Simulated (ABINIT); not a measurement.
**Optical-spectrum calculation, with input and output: InSe (part 2 of 2)**

Continued. System: InSe (4 atoms in the cell). Method: Kohn-Sham DFT of a periodic cell, PBEsol, PseudoDojo NC SR PBEsol v0.4.1 standard, no spin polarisation (ABINIT 10.8.3); cutoff 1061.24 eV, 8×8×8 k-mesh, fixed occupations. The structure derives from an entry of the Crystallography Open Database.

Geometry of the input (Å; fractional positions):
```
2.0000  1.1547  8.4400
-2.0000  1.1547  8.4400
0.0000  -2.3094  8.4400
In 0.8886  0.8886  0.8886
In 0.0000  0.0000  0.0000
Se 0.1719  0.1719  0.1719
Se 0.3835  0.3835  0.3835
```

### What the program printed, continued
```
 At SCF step   48       vres2   =  6.82E-13 < tolvrs=  1.00E-12 =>converged.

 Cartesian components of stress tensor (hartree/bohr^3)
  sigma(1 1)= -1.32532903E-05  sigma(3 2)= -3.49407121E-13
  sigma(2 2)= -1.32532893E-05  sigma(3 1)=  0.00000000E+00
  sigma(3 3)=  2.25278198E-05  sigma(2 1)=  0.00000000E+00

--- !ResultsGS
iteration_state: {dtset: 1, }
comment   : Summary of ground state results
lattice_vectors:
- [  3.7794522,   2.1820678,  15.9492885, ]
- [ -3.7794522,   2.1820678,  15.9492885, ]
- [  0.0000000,  -4.3641355,  15.9492885, ]
lattice_lengths: [  16.53558,   16.53558,   16.53558, ]
lattice_angles: [ 26.425,  26.425,  26.425, ] # degrees, (23, 13, 12)
lattice_volume:   7.8920470E+02
convergence: {deltae: -8.356E-12, res2:  6.817E-13, residm:  2.395E-12, diffor: null, }
etotal    :  -3.74883589E+02
entropy   :   0.00000000E+00
fermie    :   1.38305843E-01
cartesian_stress_tensor: # hartree/bohr^3
- [ -1.32532903E-05,   0.00000000E+00,   0.00000000E+00, ]
- [  0.00000000E+00,  -1.32532893E-05,  -3.49407121E-13, ]
- [  0.00000000E+00,  -3.49407121E-13,   2.25278198E-05, ]
pressure_GPa:   3.9020E-02
xred      :
- [  8.8860E-01,   8.8860E-01,   8.8860E-01, In]
- [  0.0000E+00,   0.0000E+00,   0.0000E+00, In]
- [  1.7190E-01,   1.7190E-01,   1.7190E-01, Se]
- [  3.8350E-01,   3.8350E-01,   3.8350E-01, Se]
cartesian_forces: # hartree/bohr
- [  6.13550213E-19,  -4.71922936E-19,   5.94726136E-03, ]
- [ -7.08960095E-19,  -5.14746063E-19,  -5.59963606E-03, ]
- [ -1.02144759E-19,   4.53455656E-19,  -2.00004413E-03, ]
- [  1.97554641E-19,   5.33213342E-19,   1.65241883E-03, ]
force_length_stats: {min:   1.65241883E-03, max:   5.94726136E-03, mean:   3.79984009E-03, }
...

 Integrated electronic density in atomic spheres:
 ------------------------------------------------
 Atom  Sphere_radius  Integrated_density
    1        2.00000          9.89069253
    2        2.00000          9.89350654
    3        2.00000         13.22704992
    4        2.00000         13.22996551
================================================================================

 ----iterations are completed or convergence reached----

 Mean square residual over all n,k,spin=   12.710E-16; max=  23.950E-13
 reduced coordinates (array xred) for    4 atoms
       0.888600000000      0.888600000000      0.888600000000
       0.000000000000      0.000000000000      0.000000000000
       0.171900000000      0.171900000000      0.171900000000
       0.383500000000      0.383500000000      0.383500000000
 rms dE/dt=  6.8348E-02; max dE/dt=  8.9307E-02; dE/dt below (all hartree)
    1      -0.094858207160     -0.094858207160     -0.094858207160
    2       0.089306590902      0.089306590902      0.089306590902
    3       0.031895660766      0.031895660766      0.031895660766
    4      -0.026358524642     -0.026358524642     -0.026358524642

 cartesian coordinates (angstrom) at end:
    1     -0.00000000000000     0.00000000077755    22.49935198374217
    2      0.00000000000000     0.00000000000000     0.00000000000000
    3      0.00000000000000     0.00000000015042     4.35250799685492
    4     -0.00000000000000     0.00000000033557     9.71021999298349

 cartesian forces (hartree/bohr) at end:
    1      0.00000000000000    -0.00000000000000     0.00594726135774
    2     -0.00000000000000    -0.00000000000000    -0.00559963605809
    3     -0.00000000000000     0.00000000000000    -0.00200004412846
    4      0.00000000000000     0.00000000000000     0.00165241882881
 frms,max,avg= 2.4741414E-03 5.9472614E-03   0.000E+00  0.000E+00  2.270E-07 h/b

 cartesian forces (eV/Angstrom) at end:
    1      0.00000000000000    -0.00000000000000     0.30582047504448
    2     -0.00000000000000    -0.00000000000000    -0.28794486341723
    3     -0.00000000000000     0.00000000000000    -0.10284640419897
    4      0.00000000000000     0.00000000000000     0.08497079257172
 frms,max,avg= 1.2722546E-01 3.0582048E-01   0.000E+00  0.000E+00  1.167E-05 e/A
 length scales= 16.535582314200 16.535582314200 16.535582314200 bohr
              =  8.750253323749  8.750253323749  8.750253323749 angstroms
 Fermi (or HOMO) energy (hartree) =   0.13831   Average Vxc (hartree)=  -0.35132
 Eigenvalues (hartree) for nkpt=  65  k points:
 kpt#   1, nband= 29, wtk=  0.00195, kpt=  0.0000  0.0000  0.0000 (reduced coord)
  -1.61039   -1.61039   -1.61009   -1.61009   -1.60867   -1.60867   -1.60844   -1.60844
  -1.60806   -1.60786   -0.40464   -0.39794   -0.39794   -0.39488   -0.39488   -0.39421
  -0.39421   -0.38885   -0.38853   -0.38853   -0.36113   -0.34636   -0.09429    0.01075
   0.08137    0.09036    0.09036    0.09382    0.09382
 prteigrs : prtvol=0 or 1, do not print more k-points.

--- !EnergyTerms
iteration_state     : {dtset: 1, }
comment             : Components of total free energy in Hartree
kinetic             :  2.40308622001366E+02
hartree             :  1.13944181339077E+02
xc                  : -8.76018424481214E+01
Ewald energy        : -1.97130854249603E+02
psp_core            :  7.98979251022120E+00
local_psp           : -3.17878158725689E+02
non_local_psp       : -1.34515329772500E+02
total_energy        : -3.74883589345249E+02
total_energy_eV     : -1.02011021469533E+04
band_energy         : -4.11214871962440E+01
...

 Cartesian components of stress tensor (hartree/bohr^3)
  sigma(1 1)= -1.32532903E-05  sigma(3 2)= -3.49407121E-13
  sigma(2 2)= -1.32532893E-05  sigma(3 1)=  0.00000000E+00
  sigma(3 3)=  2.25278198E-05  sigma(2 1)=  0.00000000E+00

-Cartesian components of stress tensor (GPa)         [Pressure=  3.9020E-02 GPa]
- sigma(1 1)= -3.89925264E-01  sigma(3 2)= -1.02799124E-08
- sigma(2 2)= -3.89925232E-01  sigma(3 1)=  0.00000000E+00
- sigma(3 3)=  6.62791341E-01  sigma(2 1)=  0.00000000E+00

================================================================================
== DATASET  2 ==================================================================

--- !DatasetInfo
iteration_state: {dtset: 2, }
dimensions: {natom: 4, nkpt: 65, mband: 41, nsppol: 1, nspinor: 1, nspden: 1, mpw: 9231, }
cutoff_energies: {ecut:  39.0, pawecutdg:  -1.0, }
electrons: {nelect:   5.80000000E+01, charge:   0.00000000E+00, occopt:   1.00000000E+00, tsmear:   1.00000000E-02, }
meta: {optdriver: 0, ionmov: 0, optcell: 0, iscf: -2, paral_kgb: 0, }
...

 mkfilename : getden/=0, take file _DEN from output of DATASET   1.

 Real(R)+Recip(G) space primitive vectors, cartesian coordinates (Bohr,Bohr^-1):
 R(1)=  3.7794522  2.1820678 15.9492885  G(1)=  0.1322943  0.0763802  0.0208996
 R(2)= -3.7794522  2.1820678 15.9492885  G(2)= -0.1322943  0.0763802  0.0208996
 R(3)=  0.0000000 -4.3641355 15.9492885  G(3)=  0.0000000 -0.1527603  0.0208996
 Unit cell volume ucvol=  7.8920470E+02 bohr^3
 Angles (23,13,12)=  2.64251818E+01  2.64251818E+01  2.64251818E+01 degrees

 getcut: wavevector=  0.0000  0.0000  0.0000  ngfft=  96  96  96
         ecut(hartree)=     39.000   => boxcut(ratio)=   2.06516
--------------------------------------------------------------------------------

================================================================================
 Non-SCF case, kpt    1 (  0.00000  0.00000  0.00000), residuals and eigenvalues=
  8.56E-13  3.84E-13  3.86E-13  9.62E-13  5.51E-13  6.87E-13  8.49E-13  3.31E-13
  2.76E-13  4.35E-13  2.60E-13  5.64E-13  4.59E-13  8.61E-13  4.48E-13  6.39E-13
  3.77E-13  5.29E-13  4.88E-13  3.13E-13  6.50E-13  8.41E-13  9.05E-13  3.53E-13
  8.30E-13  5.24E-13  5.59E-13  8.67E-13  5.45E-13  5.11E-13  9.17E-13  5.96E-13
  6.99E-13  8.60E-13  9.41E-13  8.06E-13  8.37E-13  5.03E-09  4.50E-07  6.82E-05
  1.13E-05
 -1.6104E+00 -1.6104E+00 -1.6101E+00 -1.6101E+00 -1.6087E+00 -1.6087E+00
 -1.6084E+00 -1.6084E+00 -1.6081E+00 -1.6079E+00 -4.0464E-01 -3.9794E-01
 -3.9794E-01 -3.9488E-01 -3.9488E-01 -3.9421E-01 -3.9421E-01 -3.8885E-01
 -3.8853E-01 -3.8853E-01 -3.6113E-01 -3.4636E-01 -9.4288E-02  1.0747E-02
  8.1368E-02  9.0363E-02  9.0363E-02  9.3821E-02  9.3821E-02  1.9827E-01
  2.1145E-01  2.9862E-01  2.9862E-01  3.2624E-01  3.3816E-01  3.3816E-01
  4.1130E-01  4.5243E-01  4.7275E-01  4.7285E-01  4.7716E-01
 prteigrs : prtvol=0 or 1, do not print more k-points.

--- !ResultsGS
iteration_state: {dtset: 2, }
comment   : Summary of ground state results
lattice_vectors:
- [  3.7794522,   2.1820678,  15.9492885, ]
- [ -3.7794522,   2.1820678,  15.9492885, ]
- [  0.0000000,  -4.3641355,  15.9492885, ]
lattice_lengths: [  16.53558,   16.53558,   16.53558, ]
lattice_angles: [ 26.425,  26.425,  26.425, ] # degrees, (23, 13, 12)
lattice_volume:   7.8920470E+02
convergence: {deltae:  0.000E+00, res2:  0.000E+00, residm:  1.000E-12, diffor:  0.000E+00, }
etotal    :  -3.74883589E+02
entropy   :   0.00000000E+00
fermie    :   1.38305843E-01
cartesian_stress_tensor: null
pressure_GPa: null
xred      :
- [  8.8860E-01,   8.8860E-01,   8.8860E-01, In]
- [  0.0000E+00,   0.0000E+00,   0.0000E+00, In]
- [  1.7190E-01,   1.7190E-01,   1.7190E-01, Se]
- [  3.8350E-01,   3.8350E-01,   3.8350E-01, Se]
cartesian_forces: null
force_length_stats: {min: null, max: null, mean: null, }
...

 Integrated electronic density in atomic spheres:
 ------------------------------------------------
 Atom  Sphere_radius  Integrated_density
    1        2.00000          9.89069253
    2        2.00000          9.89350654
    3        2.00000         13.22704992
    4        2.00000         13.22996551
================================================================================

 ----iterations are completed or convergence reached----

 Mean square residual over all n,k,spin=   59.658E-14; max=  99.999E-14
 reduced coordinates (array xred) for    4 atoms
       0.888600000000      0.888600000000      0.888600000000
       0.000000000000      0.000000000000      0.000000000000
       0.171900000000      0.171900000000      0.171900000000
       0.383500000000      0.383500000000      0.383500000000

 cartesian coordinates (angstrom) at end:
    1     -0.00000000000000     0.00000000077755    22.49935198374217
    2      0.00000000000000     0.00000000000000     0.00000000000000
    3      0.00000000000000     0.00000000015042     4.35250799685492
    4     -0.00000000000000     0.00000000033557     9.71021999298349
 length scales= 16.535582314200 16.535582314200 16.535582314200 bohr
              =  8.750253323749  8.750253323749  8.750253323749 angstroms
 Eigenvalues (hartree) for nkpt=  65  k points:
 kpt#   1, nband= 41, wtk=  0.00195, kpt=  0.0000  0.0000  0.0000 (reduced coord)
  -1.61039   -1.61039   -1.61009   -1.61009   -1.60867   -1.60867   -1.60844   -1.60844
  -1.60806   -1.60786   -0.40464   -0.39794   -0.39794   -0.39488   -0.39488   -0.39421
  -0.39421   -0.38885   -0.38853   -0.38853   -0.36113   -0.34636   -0.09429    0.01075
   0.08137    0.09036    0.09036    0.09382    0.09382    0.19827    0.21145    0.29862
   0.29862    0.32624    0.33816    0.33816    0.41130    0.45243    0.47275    0.47285
   0.47716
 prteigrs : prtvol=0 or 1, do not print more k-points.

================================================================================
== DATASET  3 ==================================================================

--- !DatasetInfo
iteration_state: {dtset: 3, }
dimensions: {natom: 4, nkpt: 65, mband: 37, nsppol: 1, nspinor: 1, nspden: 1, mpw: 9231, }
cutoff_energies: {ecut:  39.0, pawecutdg:  -1.0, }
electrons: {nelect:   5.80000000E+01, charge:   0.00000000E+00, occopt:   1.00000000E+00, tsmear:   1.00000000E-02, }
meta: {optdriver: 8, wfk_task: 7, }
...

 mkfilename : getwfk/=0, take file _WFK from output of DATASET   2.

--------------------------------------------------------------------------------

 Computation of velocity matrix elements (DDK)

 Parameters extracted from the Abinit header:
    ecut:     39.0
    nkpt:    512
    mband:   41
    nsppol:  1
    nspinor: 1
    useylm:  0
    inclvkb: 2
    bmin: 1, bmax: 41
    Computing diagonal and off-diagonal matrix elements
    Between band index bmin: 1, bmax: 41

== END DATASET(S) ==============================================================
================================================================================

 -outvars: echo values of variables after computation  --------
            acell      1.6535582314E+01  1.6535582314E+01  1.6535582314E+01 Bohr
           etotal1    -3.7488358935E+02
           etotal3     0.0000000000E+00
            fcart1     6.1355021254E-19 -4.7192293555E-19  5.9472613577E-03
                      -7.0896009515E-19 -5.1474606251E-19 -5.5996360581E-03
                      -1.0214475871E-19  4.5345565637E-19 -2.0000441285E-03
                       1.9755464132E-19  5.3321334169E-19  1.6524188288E-03
            fcart3     0.0000000000E+00  0.0000000000E+00  0.0000000000E+00
                       0.0000000000E+00  0.0000000000E+00  0.0000000000E+00
                       0.0000000000E+00  0.0000000000E+00  0.0000000000E+00
                       0.0000000000E+00  0.0000000000E+00  0.0000000000E+00
            rprim      2.2856481120E-01  1.3196195530E-01  9.6454350310E-01
                      -2.2856481120E-01  1.3196195530E-01  9.6454350310E-01
                       0.0000000000E+00 -2.6392391050E-01  9.6454350310E-01
           strten1    -1.3253290326E-05 -1.3253289264E-05  2.2527819792E-05
                      -3.4940712067E-13  0.0000000000E+00  0.0000000000E+00
           strten3     0.0000000000E+00  0.0000000000E+00  0.0000000000E+00
                       0.0000000000E+00  0.0000000000E+00  0.0000000000E+00
           xangst     -2.2728615750E-17  7.7754718341E-10  2.2499351984E+01
                       0.0000000000E+00  0.0000000000E+00  0.0000000000E+00
                       2.6997760039E-17  1.5041677894E-10  4.3525079969E+00
                      -1.5492483378E-16  3.3557200399E-10  9.7102199930E+00
             xred      8.8860000000E-01  8.8860000000E-01  8.8860000000E-01
                       0.0000000000E+00  0.0000000000E+00  0.0000000000E+00
                       1.7190000000E-01  1.7190000000E-01  1.7190000000E-01
                       3.8350000000E-01  3.8350000000E-01  3.8350000000E-01
 Calculation completed.
```

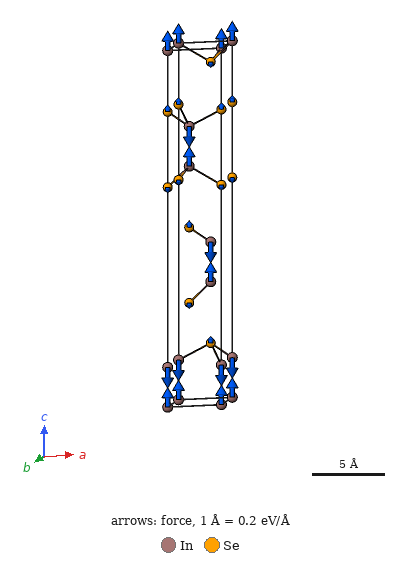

Forces on the atoms as blue arrows (ball-and-stick view of the cell 3 times as large as that of the calculation, set on its symmetry axes, seen at an oblique angle). The largest act on In1 (0.31 eV/Å); In2 (0.29 eV/Å); Se3 (0.10 eV/Å). Atoms are counted from 1 in the order of the input and aren't labelled in the picture. The geometry is not a stationary point of this energy.

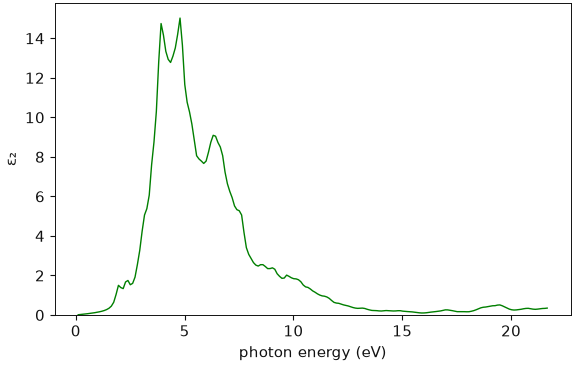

Imaginary part of the dielectric function (first component that the program prints). The highest peak, 15.0, lies at 4.79 eV.
